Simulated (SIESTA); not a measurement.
## BN: 7 runs along one coordinate

System: BN (P6₃mc, 4 atoms in the cell).
Method: Kohn-Sham DFT of a periodic cell, PBE, PseudoDojo 0.4 standard, converted to PSML, no spin polarisation (SIESTA 5.4.2).

The 7 runs differ only in the geometry, by an even scaling of the cell at fixed fractional positions. The structure derives from a Materials Project entry.

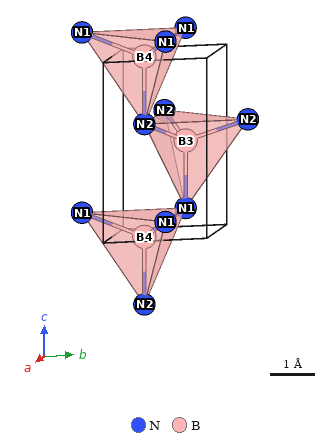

Figure 1. The structure of run 4 (polyhedral view of the cell of the calculation, seen slightly off an axis; polyhedra are completed across the faces of the cell; atoms are numbered from 1 in the order of the input).

## Input file of run 4
```
SystemName                      BN
SystemLabel                     BN
NumberOfSpecies                 2
NumberOfAtoms                   4
%block ChemicalSpeciesLabel
  1   7 N
  2   5 B
%endblock ChemicalSpeciesLabel

UseStructFile                   true

%block kgrid.MonkhorstPack
   12   0   0  0.0
    0  12   0  0.0
    0   0   6  0.0
%endblock kgrid.MonkhorstPack
XC.Functional                   GGA
XC.Authors                      PBE
PAO.BasisSize                   DZP
PAO.EnergyShift                 0.002 Ry
Mesh.Cutoff                     800 Ry
OccupationFunction              FD
ElectronicTemperature           0.05 eV
MaxSCFIterations                120
SCF.MustConverge                false
SCF.Mixer.Method                Pulay
SCF.Mixer.Weight                0.25
SCF.Mixer.History               8
SCF.DM.Tolerance                5.0e-05
SCF.H.Tolerance                 1.0e-03 eV
WriteForces                     true
Charge.Mulliken                 end
```

## File BN.STRUCT_IN of run 4
```
   2.5539396017     0.0000000000     0.0000000000
  -1.2769698009     2.2117765748     0.0000000000
   0.0000000000     0.0000000000     4.2268550000
4
1   7    0.3333333333     0.6666666667     0.1252760000
1   7    0.6666666667     0.3333333333     0.6252760000
2   5    0.3333333333     0.6666666667     0.4997240000
2   5    0.6666666667     0.3333333333     0.9997240000
```

Command:
```bash
siesta < BN.fdf > BN.out 2>&1
```

Lattice vectors (Å) and fractional positions of run 4:
```
   2.553940    0.000000    0.000000
  -1.276970    2.211777    0.000000
   0.000000    0.000000    4.226855
N   0.333333  0.666667  0.125276
N   0.666667  0.333333  0.625276
B   0.333333  0.666667  0.499724
B   0.666667  0.333333  0.999724
```

Run 2 differs from it as follows:
```diff
-   2.5539396017     0.0000000000     0.0000000000
-  -1.2769698009     2.2117765748     0.0000000000
-   0.0000000000     0.0000000000     4.2268550000
+   2.5194226731     0.0000000000     0.0000000000
+  -1.2597113366     2.1818840378     0.0000000000
+   0.0000000000     0.0000000000     4.1697283350
```

## Results, with one run withheld

| run | volume per atom (Å³) | free energy per atom, from the lowest run given (meV) | pressure (GPa) | gap on the mesh (eV) |
| --- | --- | --- | --- | --- |
| 1 | 5.611 | 34.66 | 29.04 | 5.25 |
| 2 | 5.730 | ? | ? | ? |
| 3 | 5.850 | 5.19 | 11.00 | 5.31 |
| 4 | 5.969 | 0.00 | 3.06 | 5.34 |
| 5 | 6.088 | 0.50 | −4.29 | 5.36 |
| 6 | 6.208 | 6.25 | −11.03 | 5.38 |
| 7 | 6.327 | 16.77 | −17.07 | 5.40 |

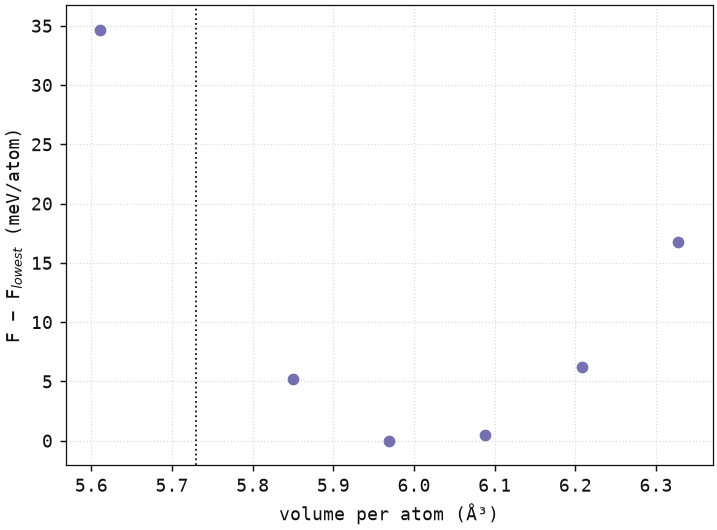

Figure 2. Free energy per atom of the runs given; the dotted line marks run 2.

Fit the runs given and predict run 2.

A cubic polynomial in V^(−2/3) (the Birch–Murnaghan form), fitted to the 6 runs given, misses them by at most 0.01 meV per atom. With x = V^(−2/3) − 0.30282 Å⁻², it reads F = −0.39519 + 191.11 x + 1.7162e+05 x² − 2.3637e+05 x³ (meV per atom). At run 2 it gives 16.62 meV per atom, and the run itself gives 16.56. The slope of the fit gives a pressure −dF/dV of 19.67 GPa there, and the run prints 19.65 GPa. The fit has its minimum at 6.018 Å³ per atom, where V d²F/dV² gives 372 GPa. Cell shape and fractional positions are held, so this is the stiffness under even scaling; the relaxed bulk modulus wasn't computed. The gap on the mesh goes, without turning, from 5.25 eV in run 1 to 5.40 eV in run 7; run 2 has 5.28 eV. These are gaps of this functional on this mesh, which can miss the band edges; they aren't the measured gap.

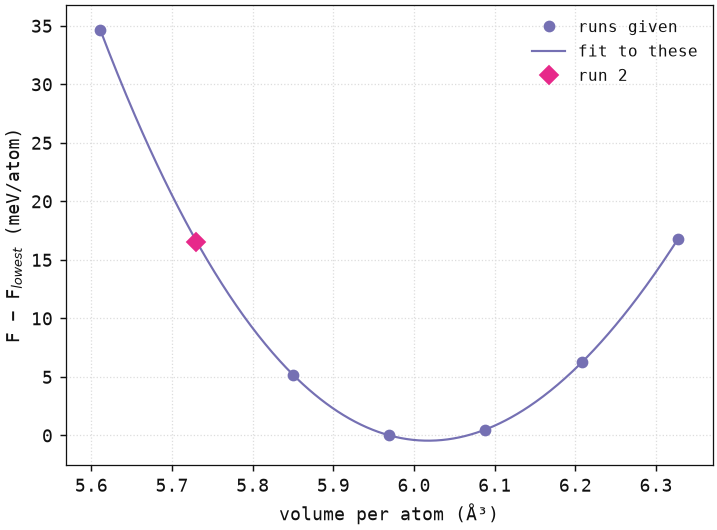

Figure 3. The fit and the withheld run.

## Some lines of the output (run 2)
```
[...]
outcell: Cell volume (Ang**3)        :     22.9214
stepf: Fermi-Dirac step function
siesta: Etot    =      -727.358051
siesta: FreeEng =      -727.358051
        iscf     Eharris(eV)        E_KS(eV)     FreeEng(eV)     dDmax    Ef(eV) dHmax(eV)
siesta: E_KS(eV) =             -728.8295
siesta: E_KS - E_eggbox =      -728.8295
siesta: Etot    =      -728.829545
siesta: FreeEng =      -728.829545
siesta:         Fermi =      -5.586814
siesta: Cell volume =         22.921364 Ang**3
    Orbital volume contribution        =           3.169834 eV
```

Notes: Points of doubt noted for this run: mulliken charges of long orbitals. With a small basis of atomic orbitals these values can differ much from converged plane-wave results.

Timing: 7 timed runs behind this (PBE single point; inputs of 4 atoms) took 2.6 to 3.1 min of wall time each (median 2.7 min), on one thread of Arm Neoverse V2. Launch command of the longest: `siesta BN.fdf > BN.out 2>&1`. The hosts were shared with other jobs.
